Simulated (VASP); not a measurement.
System: rutile TiO$_{2}$, space group P4_2/mnm (No. 136), 6 atoms in the cell. The cell is scaled at fixed shape and fractional positions. At 10.47 Å³/atom, a = 4.609 Å, c = 2.958 Å (tetragonal axes). Method: PBE with D3(BJ) dispersion, VASP PAW PBE potentials, release 64 (Ti_sv, O), no spin polarisation, no spin-orbit coupling, 6×6×8 k mesh, 520 eV cutoff (VASP 6.6.1).

At 0.3 GPa the lowest conduction levels at the points plotted lie 1.83 eV (Γ), 1.86 eV (M), 1.88 eV (R) and 2.49 eV (X) above the valence top at Γ.

### How does each level move from −8.3 GPa to 10.8 GPa?

Γ rises by 0.19 eV, M rises by 0.21 eV, R rises by 0.18 eV and X rises by 0.29 eV. Straight lines through the points have slopes of +10 at Γ, +11 at M, +9 at R and +16 at X (meV per GPa).

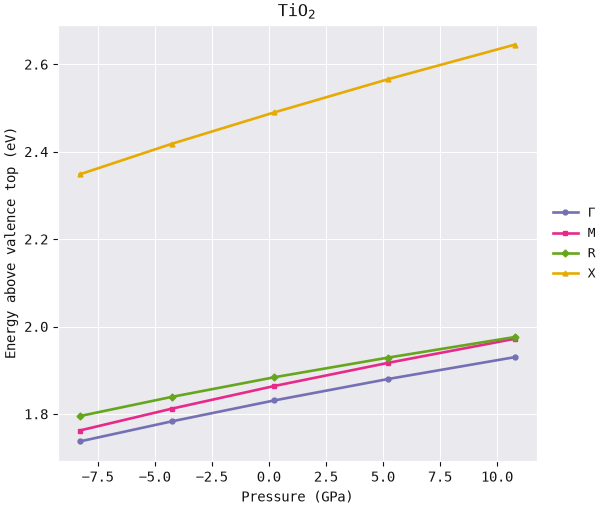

Lowest conduction level at each named k point, counted from the valence-band top at Γ.

| pressure | Γ (eV) | M (eV) | R (eV) | X (eV) | volume (Å³/atom) |
| --- | --- | --- | --- | --- | --- |
| −8.3 GPa | 1.74 | 1.76 | 1.79 | 2.35 | 10.89 |
| −4.3 GPa | 1.78 | 1.81 | 1.84 | 2.42 | 10.68 |
| 0.3 GPa | 1.83 | 1.86 | 1.88 | 2.49 | 10.47 |
| 5.2 GPa | 1.88 | 1.92 | 1.93 | 2.57 | 10.26 |
| 10.8 GPa | 1.93 | 1.97 | 1.98 | 2.65 | 10.05 |

LDA, GGA and most meta-GGA functionals understate gaps. The cell is a database's computed one.

Time and hardware: 5 timed runs behind this (PBE+D3(BJ) equation of state; inputs of 6 atoms) took 16 to 18 s of wall time each (median 17 s), on 2 MPI ranks of Intel Xeon 6975P-C (Granite Rapids). Launch command: `mpirun -np 2 vasp_std > vasp.out`. The hosts were shared with other jobs.
